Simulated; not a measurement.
## Single-point calculation, with input and output: Rh

System: Rh (2 atoms in the cell).
Method: DFT, PBE, plane waves, PAW, no spin polarisation.

The structure derives from a Materials Project entry. Some settings of this run were made unusual or wrong on purpose. Figures and captions count atoms from 1; the log counts them from 0 in places.

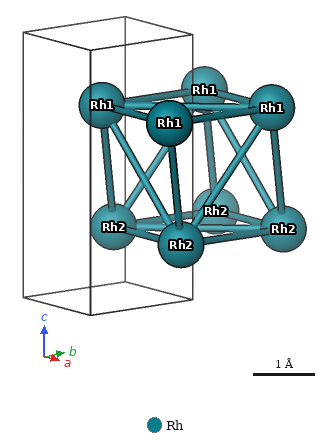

Fig. 1: The structure as given in the input (ball-and-stick view of the cell of the calculation, repeated 2 × 2 × 1, seen slightly off an axis; atoms are numbered from 1 in the order of the input). Near neighbours in the crystal (not all of them lie inside the picture): Rh has 12 Rh at 2.73 to 2.81 Å.

Input file:
```yaml
crystal:
  lattice:
    - [2.8065327971, 0.0, 0.0]
    - [-1.4032663985, 2.4305286988, 0.0]
    - [0.0, 0.0, 4.3848426969]
  atoms:
    - { symbol: Rh, position: [0.6666666667, 0.3333333333, 0.75] }
    - { symbol: Rh, position: [0.3333333333, 0.6666666667, 0.25] }
basis:
  ecutwfc: 420
kpoints:
  mp_grid: { grid: [1, 1, 1] }
hamiltonian:
  xc: pbe
scf:
  occupations: { method: gaussian, width: 0.15 }
  max_iter: 100
output:
  forces: true
  eigenvalues: true
  stress: true
```

Machine: 1 thread of Intel Xeon Gold (Sapphire Rapids), 64 GiB of memory available, shared host.

Launch command:
```bash
dft run input.yaml --threads 1 --pin off --max-ram 2560MiB --backend cpu --events-out ev --progress --plain --runs-dir out
```

Log:
```
Engine: dft, x86_64-unknown-linux-gnu
Pseudopotentials: kind: paw
Pseudopotential: Rh, paw, valence charge 17, recommended cutoff 420 eV (normal), Rh.paw
Functional definition: PBE
  parameter kappa = 0.804
  parameter beta = 0.06672455060314922
  exchange = pbe_x(kappa = kappa, mu = beta*pi^2/3)
  correlation = pbe_c(beta = beta)
Crystal: 2 atoms, lattice volume = 29.911 Å³
Basis set: ecut = 420 eV, 591 PW (Γ), exchange–correlation on 40×40×60 points (8 copies of the dense FFT grid, shifted against one another)
Bands: 21, of which v1, the nominal top of the filled ones, is band 17 counted from 1 (16 counted from 0)
Symmetry: 24 space group operations
Space group: P63/mmc (ITA 194), of the structure as read, at distance tolerance 3.1e-5 Å
k-points: 1
Non-local potential: Rh, projectors of the file, l = 0: 3, l = 1: 2, l = 2: 2, l = 3: 1
PAW form: soft (Blöchl's): semilocal exchange-correlation on the pseudo side does not see the compensation charge
PAW one-centre angular grid: Rh, 590 points (default); XC on 64 Gauss nodes
Initial density: superposition of atomic densities (neutral atoms: chi_scale 0, normalization atom), corrected by the library's trained network
Initial wavefunctions: pseudopotential atomic-orbital guess
Functional: x = pbe(κ = 0.804, μ = 0.2195149727645171), c = pbe(β = 0.06672455060314922)
SCF iter   1: F=—  HF=-12810.854759 eV  |F-HF|=—  |Δ(HF+E_count)|=         —  Δρ=1.59e-1  dr2=3.35e0  ethr=1.77e-3  ⟨swp⟩=4.0  Hψ=79  notcnv=0
preconditioner: auto → none  [insulator: Δε(μ)=2.002 eV  Ē_g=5.636 eV  σ=0.150 eV  W_gap=1.00  n_scr=8 (ndim 8)  ℏωp=28.8 eV  f_vac=0.000  D(μ)=0.00/eV (n_scr^D=0)  ε∞_Penn≈27.1]
SCF iter   2: F=—  HF=-12809.742506 eV  |F-HF|=—  |Δ(HF+E_count)|=    1.11e0  Δρ=6.56e-2  dr2=4.93e-1  ethr=1.77e-3  ⟨swp⟩=2.0  Hψ=48  notcnv=0
SCF iter   3: F=—  HF=-12809.610951 eV  |F-HF|=—  |Δ(HF+E_count)|=   1.32e-1  Δρ=1.12e-2  dr2=1.81e-2  ethr=1.45e-3  ⟨swp⟩=2.0  Hψ=34  notcnv=0
SCF iter   4: F=—  HF=-12809.606529 eV  |F-HF|=—  |Δ(HF+E_count)|=   4.42e-3  Δρ=3.36e-3  dr2=8.09e-4  ethr=5.33e-5  ⟨swp⟩=2.0  Hψ=43  notcnv=0
SCF iter   5: F=—  HF=-12809.606829 eV  |F-HF|=—  |Δ(HF+E_count)|=   3.00e-4  Δρ=2.72e-4  dr2=6.98e-6  ethr=2.38e-6  ⟨swp⟩=3.0  Hψ=40  notcnv=0
SCF iter   6: F=—  HF=-12809.606833 eV  |F-HF|=—  |Δ(HF+E_count)|=   4.37e-6  Δρ=2.61e-5  dr2=6.46e-8  ethr=2.94e-10  ⟨swp⟩=4.0  Hψ=101  notcnv=0
SCF iter   7: F=-12809.606833 eV  HF=-12809.606833 eV  |F-HF|=2.47e-10  |Δ(HF+E_count)|=   9.78e-8  Δρ=1.62e-6  dr2=2.32e-10  ethr=1.90e-10  ⟨swp⟩=2.0  Hψ=66  notcnv=0
SCF 1 converged in 7 iterations: F = -12809.606833 eV  dr2 = 2.32e-10
  greatest PAW one-centre occupation: 1.000 electrons in one spin orbital (limit 2), on the Rh atom at site 0 (counted from 0), in its partial waves of l = 1
```

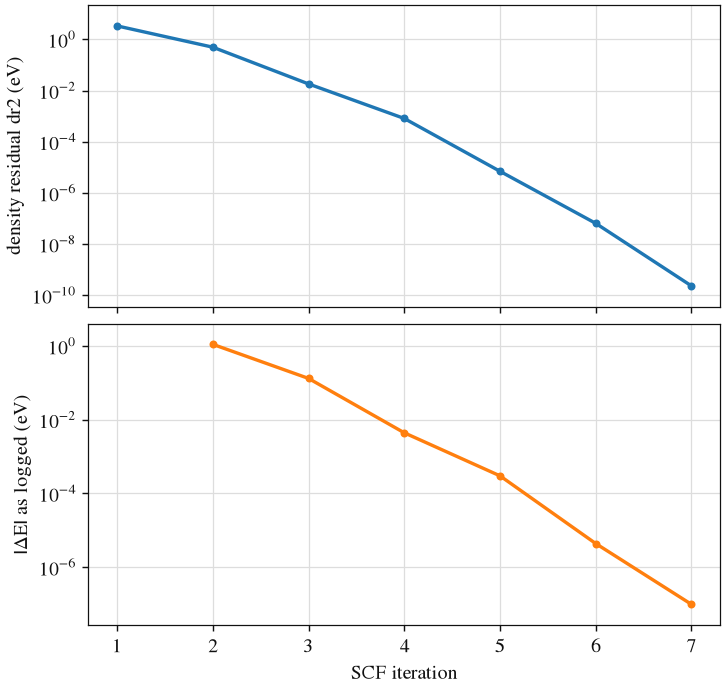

Fig. 2: Convergence of the self-consistent field: density residual dr2 and size of the energy change against the SCF iteration. The residual falls at every step.

```
SCF converged after 7 iterations
Free energy (F): -12809.606833 eV
Harris-Foulkes:  -12809.606833 eV  (|F-HF|=2.47e-10)
Internal energy: -12809.606833 eV  (E = F + TS)
E sigma→0 (E₀):  -12809.606833 eV
Fermi energy:    19.772648 eV
--- Per-component energies (eV) ---
  E_band       = -222.318322
  E_kinetic    = 1142.521264
  E_local      = -3367.287428  (includes V_loc(G=0)·N_el)
  E_nonlocal   = 719.049308
  E_hartree    = 1194.668188
  E_xc         = -443.411711
  E_vxc        = -556.436534  (∫ρ·V_xc dr)
  E_paw        = -7178.155471  (= ΣΔE_a)
  E_vpaw       = -549.503253  (= ΣTr[D̂ρ^β])
  E_aug_tail   = 0.001771  (compensation charges beyond the density's cutoff)
  E_ewald      = -4876.992754
  E_smearing   = -0.000000  (= −TS)
  E_closure    = 0.000000  (closes the sum)
  Σ components = -12809.606833   (vs F -12809.606833, Δ=0.00e0)
--- Forces (eV/Å), atoms counted from 1 ---
  atom   1  Rh     0.00000000     0.00000000     0.00000000
  atom   2  Rh    -0.00000000    -0.00000000    -0.00000000
  max |Σ_I F_I| component: 8.62e-27 eV/Å
--- Stress (GPa, compression-positive) ---
       20.875512      -0.000000      -0.000000
       -0.000000      20.875512       0.000000
       -0.000000       0.000000     -71.748220
  P = ⅓ Tr σ = -9.9991 GPa (-99.991 kbar)
--- Band table (eV) ---
  k-point 0: bands = ["-57.8060", "-57.7050", "-26.9260", "-26.3006", "-25.0567", "-25.0567", "-24.9487", "-24.9487", "12.8202", "15.0133", "17.7723", "18.3074", "18.3074", "18.5599", "18.5599", "19.1244", "19.1244", "20.4209", "20.4209", "21.0421", "28.7265"]
```

Outcome:

| quantity | value |
| --- | --- |
| outcome | converged |
| space group (tolerance 0.01 Å) | P6₃/mmc (194) |
| electrons treated | 34 |
| free energy | −12809.6068 eV |
| Fermi energy | 19.773 eV |
| gap on the k-point mesh | 1.30 eV |
| pressure | −10.00 GPa |
| largest force (length of the vector) | under 0.001 eV/Å |
| peak memory | 0.31 GiB |

Diagnosis:

The input was spoiled on purpose: one k-point for a small cell (`kpoints.mp_grid.grid`). One point cannot sample the zone of a small cell. The program still converged; that alone doesn't make its numbers results for the intended system.

Cost: the run behind this (2 atoms in its input) took 0.23 s on one thread of Intel Xeon Gold 6455B (Sapphire Rapids). The machine was shared, so the time is rough. The program was a development build.
